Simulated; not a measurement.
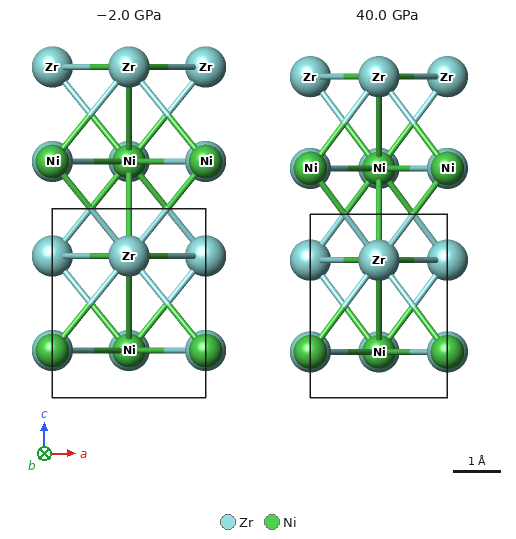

Crystalline ZrNi (set up in Cmcm), relaxed (cell and atoms) at several target pressures. The picture shows the first and the last member. A ball-and-stick model of the conventional cell (2 times the calculation's cell), repeated 1 × 1 × 2 with one cell outlined, seen along the b axis. Lengths and directions refer to the drawn axes.

Computed with an electronic-structure code: DFT PBEsol, scalar-relativistic, plane waves, PAW. Settings: plane-wave cutoff 420 eV; k-point mesh 14 × 14 × 10 at −2.0 to 20.0, 14 × 14 × 12 at 40.0 GPa; occupations gaussian; smearing width 0.1 eV; no spin polarisation; cell and atoms relaxed; force threshold 0.008 eV/Å.

```
pressure (GPa)  volume (Å³/atom)  a (Å)  b (Å)  c (Å)
          −2.0            16.383  3.273  9.922  4.036
           0.0            16.155  3.254  9.877  4.021
           2.0            15.948  3.236  9.835  4.008
           5.0            15.660  3.212  9.771  3.992
          10.0                 ?      ?      ?      ?
          20.0            14.507  3.099  9.532  3.929
          40.0            13.364  2.927  9.322  3.918
```

Question: Fill in the missing row.

Answer: Murnaghan's form V = V₀(1 + B′P/B₀)^(−1/B′), with V₀ = 16.155 Å³ from the row at zero pressure, fits the other rows with B₀ = 155 GPa and B′ = 3.10 (largest miss 0.014 Å³). At 10.0 GPa it gives 16.155 × (1 + 3.10 × 10.0/155)^(−1/3.10) = 15.232 Å³ per atom. The calculation gives 15.232 Å³/atom (a = 3.174 Å, b = 9.685 Å, c = 3.964 Å). The estimate is right to the digits shown. From the first member to the last: Zr–Zr 3.273 → 2.927 Å, Zr–Zr 3.412 → 3.140 Å, Ni–Zr 2.766 → 2.549 Å.

The whole series:

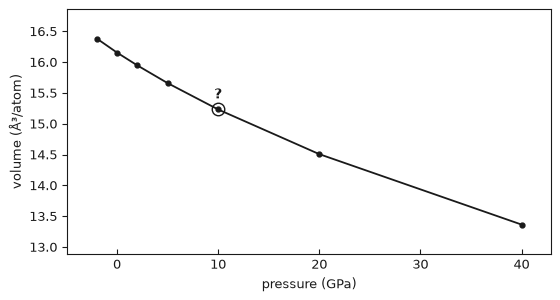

Each member starts from this one structure; whether another phase lies lower wasn't checked.

Limits of the set-up: an element that often carries a moment was run without spin polarisation.

Time and hardware: 6 of the runs behind this (inputs of 4 atoms) needed 3.3 to 4.8 min of wall time each (median 3.6 min), on one thread of Arm Neoverse V2. Launch command: `dft run input.yaml --threads 1 --pin off --max-ram 2560MiB --backend cpu --events-out ev --progress --plain --runs-dir out`. The hosts were shared, so the times are rough. The program was a development build.
